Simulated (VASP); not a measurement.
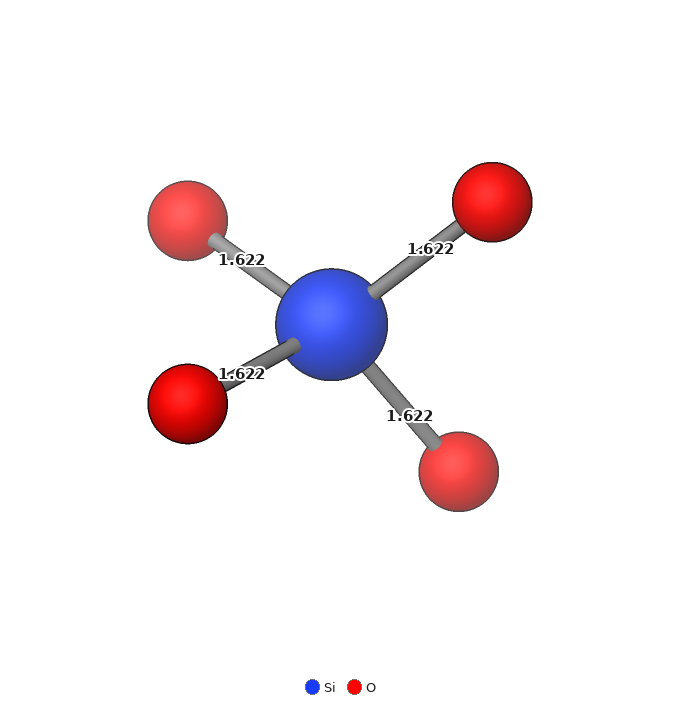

The surroundings of site Si1 (at 0.000, 0.000, 0.500) in ZrSiO₄ (I4_1/amd), with bond lengths in Å.

The cell is taken from an entry of the Crystallography Open Database, as set up for an electronic-structure calculation.

```xyz
24
Lattice="6.6070 0.0000 0.0000 0.0000 6.6070 0.0000 0.0000 0.0000 5.9820" Properties=species:S:1:pos:R:3 pbc="T T T"
Zr    0.0000    0.0000    0.0000
Zr    0.0000    3.3035    1.4955
Si    0.0000    0.0000    2.9910
Si    3.3035    0.0000    1.4955
O     2.0885    3.3035    1.0750
O     3.3035    5.3920    2.5705
O     1.2150    0.0000    4.0660
O     3.3035    1.2150    2.5705
O     2.0885    0.0000    0.4205
O     0.0000    1.2150    1.9160
O     4.5185    0.0000    0.4205
O     3.3035    2.0885    4.9070
Zr    3.3035    3.3035    2.9910
Zr    3.3035    0.0000    4.4865
Si    3.3035    3.3035    0.0000
Si    0.0000    3.3035    4.4865
O     5.3920    0.0000    4.0660
O     0.0000    2.0885    5.5615
O     4.5185    3.3035    1.0750
O     0.0000    4.5185    5.5615
O     5.3920    3.3035    3.4115
O     3.3035    4.5185    4.9070
O     1.2150    3.3035    3.4115
O     0.0000    5.3920    1.9160
```

Bond valence s = exp((R0 − d)/b), R0 fitted to published crystal structures with b = 0.37 Å; R0 in Å: Si4+–O 1.620.

**Calculate the bond-valence sum of Si1 from the bonds drawn.**

4 × 0.995 = 3.98 v.u., against a formal valence of 4: a close match.

Further R0 (Å): Zr4+–O 1.933.

**And over the whole structure?**

```json
{"site": "Zr1", "x, y, z": "0.000, 0.000, 0.000", "formal valence": "+4", "bond-valence sum": "4.01", "difference": "0.01"}
{"site": "Si1", "x, y, z": "0.000, 0.000, 0.500", "formal valence": "+4", "bond-valence sum": "4.07", "difference": "0.07"}
{"site": "O1", "x, y, z": "0.316, 0.500, 0.180", "formal valence": "−2", "bond-valence sum": "2.02", "difference": "0.02"}
```

These sums include all anions within 5 Å. The global instability index (root mean square of the differences over all atoms) is 0.03 v.u.: little strain. The cell was not relaxed for this table, and a volume that is off by a few per cent shifts all sums together.

Run time: the PBE single point behind this (12 atoms in its input) needed 5.1 min of wall time on one MPI rank of Intel Xeon Platinum 8375C (Ice Lake). Command: `mpirun -np 1 vasp_std > vasp.out`. The host was shared, so the time is rough.
